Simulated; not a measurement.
```cif
data_structure
_symmetry_space_group_name_H-M 'P 1'
_symmetry_Int_Tables_number 1
_cell_length_a 8.4457
_cell_length_b 8.4457
_cell_length_c 8.4457
_cell_angle_alpha 109.471
_cell_angle_beta 109.471
_cell_angle_gamma 109.471
_cell_volume 463.75
loop_
_atom_site_label
_atom_site_type_symbol
_atom_site_fract_x
_atom_site_fract_y
_atom_site_fract_z
_atom_site_occupancy
Be1 Be 0.75000 0.25000 0.00000 1
Be2 Be 0.00000 0.00000 0.00000 1
Be3 Be 0.75000 0.50000 0.75000 1
Be4 Be 0.00000 0.25000 0.75000 1
Be5 Be 0.25000 0.00000 0.75000 1
Be6 Be 0.25000 0.75000 0.00000 1
Be7 Be 0.50000 0.50000 0.00000 1
Be8 Be 0.75000 0.00000 0.25000 1
Be9 Be 0.75000 0.75000 0.50000 1
Be10 Be 0.00000 0.50000 0.50000 1
Be11 Be 0.25000 0.25000 0.50000 1
Be12 Be 0.50000 0.00000 0.50000 1
Be13 Be 0.50000 0.75000 0.75000 1
Be14 Be 0.00000 0.75000 0.25000 1
Be15 Be 0.25000 0.50000 0.25000 1
Be16 Be 0.50000 0.25000 0.25000 1
S1 S 0.75000 0.25000 0.75000 1
S2 S 0.00000 0.00000 0.75000 1
S3 S 0.75000 0.50000 0.50000 1
S4 S 0.00000 0.25000 0.50000 1
S5 S 0.25000 0.00000 0.50000 1
S6 S 0.25000 0.75000 0.75000 1
S7 S 0.50000 0.50000 0.75000 1
S8 S 0.75000 0.00000 0.00000 1
S9 S 0.75000 0.75000 0.25000 1
S10 S 0.00000 0.50000 0.25000 1
S11 S 0.25000 0.25000 0.25000 1
S12 S 0.50000 0.00000 0.25000 1
S13 S 0.50000 0.75000 0.50000 1
S14 S 0.00000 0.75000 0.00000 1
S15 S 0.25000 0.50000 0.00000 1
S16 S 0.50000 0.25000 0.00000 1
```

Space group F-43m; a cell that goes back to a database of computed crystals (as listed there, or changed since), not necessarily the ambient phase.

All numbers below come from DFT PBE, scalar-relativistic, plane waves, PAW.

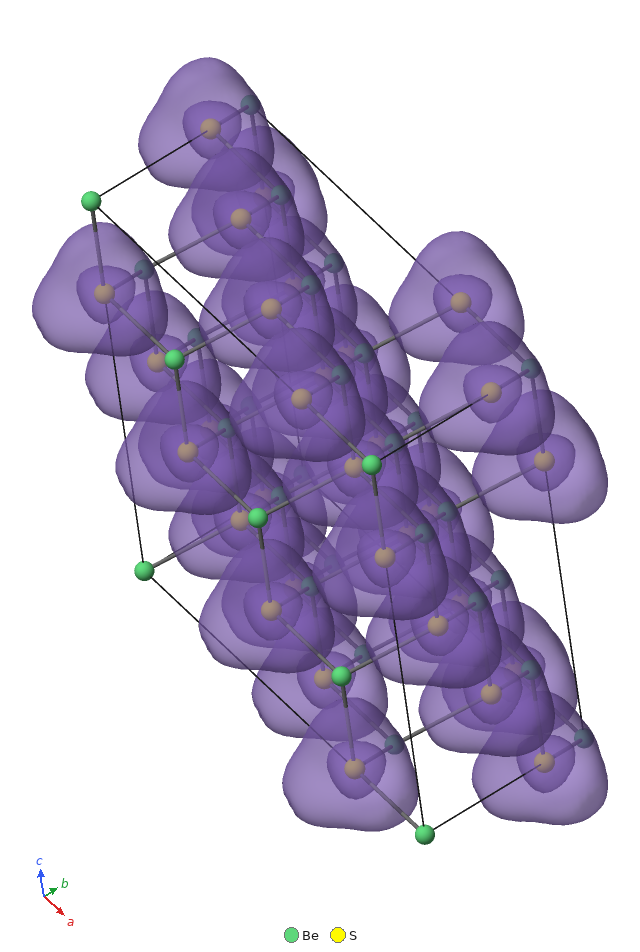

BeS. Isosurface of the ELF at 0.7 (purple), seen slightly off an axis. Core shells and regions of very low density are left out. Sticks mark near contacts.

In a PAW calculation such maps are meaningful between the atoms, not at the nuclei.

Question: Identify the bonds, lone pairs and shells in this picture.

Answer: The surface consists of 16 regions wrapped around S (the valence shell of each), counted in one cell of 32 atoms. Regions shared between cells count once.

Values along some short contacts:
Be–S (2.11 Å): the ELF peaks at about 0.95 between the atoms, as expected for a polar covalent bond.

Question: Metal or insulator at this level of theory?

Answer: It is gapped, with a Kohn–Sham gap of 4.2 eV on the k-point mesh (the band edges may lie off the mesh, which would make the gap smaller).

Cost: a run of the PBE single point behind this (32 atoms in its input) took 4.5 s on 4 threads of Arm Neoverse V1, with a peak memory of 0.75 GiB. The command was `dft run input.yaml --threads 4 --pin off --max-ram 6144MiB --backend cpu --events-out ev --progress --plain --runs-dir out`. The host was shared, so the time is rough. The program was a development build.
